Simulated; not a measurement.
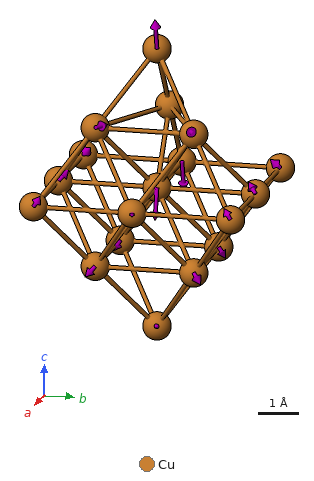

This is a relaxation of a defect cell of composition Cu (started half-way along a vacancy jump, in the symmetry of that start). The starting structure is drawn; purple arrows show the displacements, magnified 5 times.

Style: ball-and-stick. Shown: the atoms within 4.2 Å of the atom that moves most (axes of the conventional cell (2 times the calculation's cell)), slightly off an axis. Lengths and directions refer to the drawn axes.

Computed with an electronic-structure code, DFT PBE, scalar-relativistic, plane waves, PAW. Set-up: plane-wave cutoff 420 eV; k-point mesh 4 × 4 × 4; occupations gaussian; smearing width 0.1 eV; no spin polarisation; atoms relaxed in a fixed cell; force threshold 0.02 eV/Å; at most 60 steps.

> What happened in the run?

The energy falls by 0.512 eV per cell of the calculation in 3 geometry steps. The largest force component goes from 1.1 to 0.006 eV/Å. The largest moves, 0.17 Å, are those of Cu atoms. The lattice vectors keep their values. Among the contacts that change: Cu–Cu 2.223 → 2.385 Å, Cu–Cu 2.567 → 2.660 Å, Cu–Cu 2.567 → 2.473 Å, Cu–Cu 2.870 → 2.778 Å. The run took 3 min on 4 threads of Arm Neoverse V2 (shared host), peak memory 2.6 GiB.

Limits of the set-up: the periodic images lie only 7.7 Å apart, so the values are limited by the cell's size.
